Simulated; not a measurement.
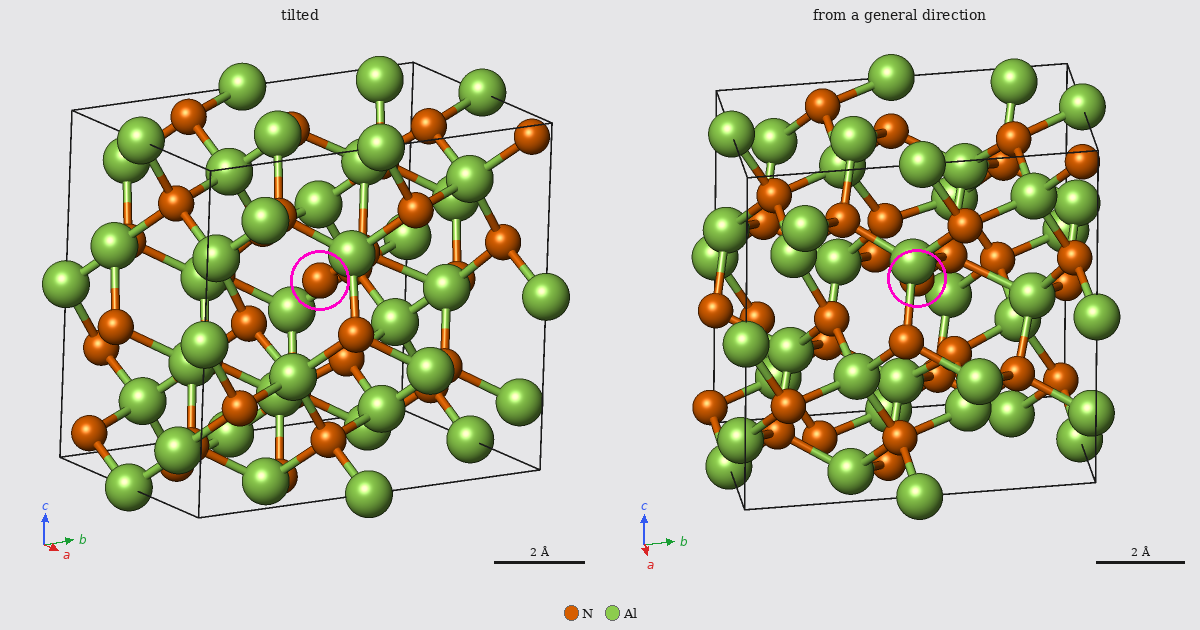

The image is a ball-and-stick drawing of a crystal, viewed slightly off an axis and from a general direction. The supercell is drawn as a box. The host is AlN, in a cell of 48 sites, and the cell is neutral. A ring marks the defect's site.

Q: What defect is present?

A: Nitrogen on an aluminium site (an antisite). It is bonded to one N at about 1.3 Å.

The atoms were relaxed in the host's cell with DFT PBE, scalar-relativistic, plane waves, PAW.

Cost: a run of the PBE relaxation behind this (48 atoms in its input) needed 1.9 min of wall time on 4 threads of Arm Neoverse V1, with a peak memory of 1 GiB. The machine was shared, so the time is rough. The program was a development build.
